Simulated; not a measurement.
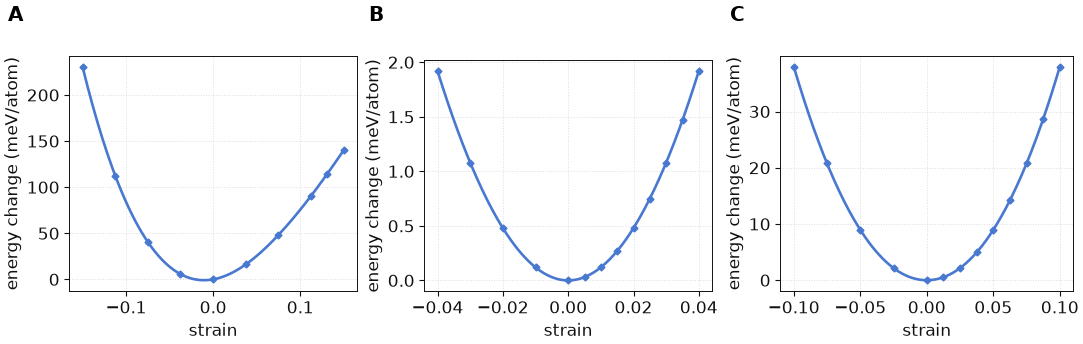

Each panel shows the energy change against strain for one of these solids: CsI, Pm-3m (No. 221), 47.6 Å³/atom, strain pattern [0, 0, 0, 0, 1, 0]; GaIr, Pm-3m (No. 221), 13.6 Å³/atom, strain pattern [0, 0, 0, 0, 1, 0]; SrGaSnH, P3m1 (No. 156), 22.6 Å³/atom, strain pattern [1, 0, 0, 0, 0, 0].

Computed with an electronic-structure code: homogeneous strain of a crystal along one Voigt pattern with engineering shear, fractional coordinates fixed, by plane-wave density functional theory with PAW datasets, free energies less that of the undisturbed cell, pressure positive in compression; scalar-relativistic. Level: r2SCAN, no spin polarisation.

Match the panels to the solids.

Answer. A is SrGaSnH (energy change from 0 meV/atom to 231 meV/atom); B is CsI (energy change from 0.00 meV/atom to 1.92 meV/atom); C is GaIr (energy change from 0.00 meV/atom to 37.99 meV/atom).

For CsI, limits of the calculation: reference crystal is not relaxed.

For GaIr, limits of the calculation: reference crystal is not relaxed.

For SrGaSnH, limits of the calculation: gap closes along the scan on a mesh chosen for the insulator; reference crystal is not relaxed.

Timing: 28 of the runs behind this (r2SCAN single point; inputs of 2 to 4 atoms) took 8.3 to 48 s of wall time each (median 32 s), on one thread of Arm Neoverse V1 or Arm Neoverse V2. Launch command: `dft run input.yaml --threads 1 --pin off --max-ram 2560MiB --backend cpu --events-out ev --progress --plain --runs-dir out`. The hosts were shared with other jobs. The program was a development build.
